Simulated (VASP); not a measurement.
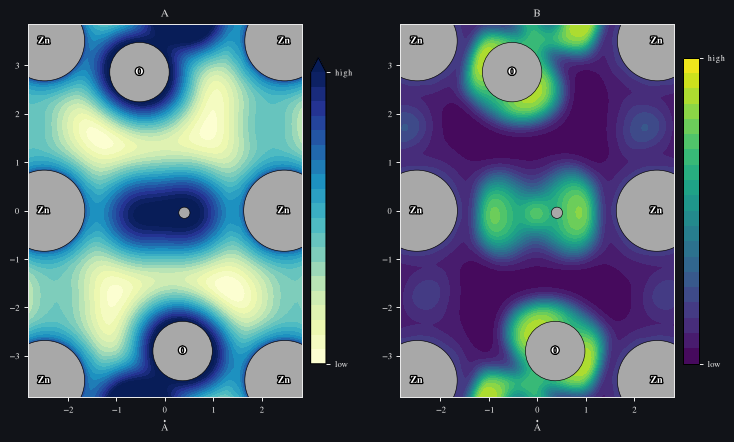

ZnO$_{2}$: 2 fields on the (110) plane of the conventional cell, with unlabelled colour scales. Grey discs cover the atomic cores.

Space group P1; a structure from a database of computed crystals, not necessarily the ambient phase; changed on purpose from its base cell (atoms moved at random by about 0.05 A); not relaxed (largest force 1.0 eV/Å).

Level of theory: VASP 6.6.1, Kohn-Sham DFT of a periodic cell, PBE, VASP PAW PBE potentials, recommended.

### Match the panels to the quantities (electron localisation function and valence pseudo-density).

Panel A: valence pseudo-density. Panel B: electron localisation function. From the grid: Zn–O (2.06 Å): ρ at the midpoint is about 0.49 e/Å³; the ELF peaks at about 0.90 in the valence shell of O, 0.6 Å from its nucleus, and is about 0.25 at the midpoint (no localised pair shows between them).

Timing: the PBE single point behind this (12 atoms in its input) took 30 min on one MPI rank of AMD EPYC 7571. Launch command: `mpirun -np 1 vasp_std > vasp.out`. The host was shared with other jobs.
